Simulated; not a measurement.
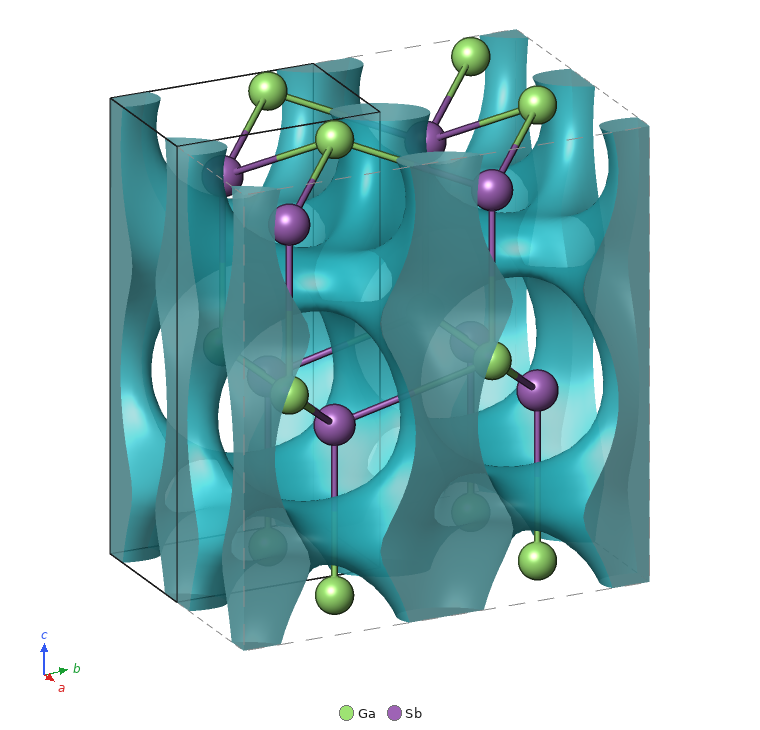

Crystal voids of GaSb in space group P6_3mc: the teal surface encloses the regions where the procrystal electron density, the sum of the densities of spherically averaged neutral Hartree-Fock atoms, is below 0.01 e/bohr³ (2×2×1 cells, view slightly off an axis). No self-consistent density enters. Pale faces close the region where the drawn box cuts it. From Rb on the atoms have core potentials, so only their outer electrons count. The usual level for crystal voids is 0.002 e/bohr³; this crystal has almost no region below it, so a higher level is used, which marks the interstitial space of lowest density.

Origin of the cell: the geometry relaxed with DFT PBEsol, scalar-relativistic, plane waves, PAW.

```
Ga Sb
1.0
     4.30511    0.00000    0.00000
    -2.15255    3.72833    0.00000
     0.00000    0.00000    7.10086
Ga Sb
2 2
Direct
  0.66667 0.33333 0.50050
  0.33333 0.66667 0.00050
  0.66667 0.33333 0.87440
  0.33333 0.66667 0.37440
```

**What share of the cell is void by this measure?**

The voids take about 26 % of the cell (30 Å³ of 114.0 Å³) and are bounded by about 65 Å² of surface per cell.

**What shape does the empty space take in three dimensions?**

Where they connect, they form a three-dimensional network.

**How low does the density fall, and where?**

To about 0.0041 e/bohr³ near 0.00, 0.00, 0.17 (fractional), 2.8 Å from the nearest nucleus.

**At what density do the voids first join through the crystal?**

At about 0.0063 e/bohr³, as one-dimensional channels along [001].

Cost: a run of the PBEsol cell relaxation behind this (4 atoms in its input) took 38 s (wall time) on 4 threads of Arm Neoverse V1, with a peak memory of 0.58 GiB. The command was `dft run input.yaml --threads 4 --pin off --max-ram 11264MiB --backend cpu --events-out ev --progress --plain --runs-dir out`. The host was shared with other jobs. The program was a development build.
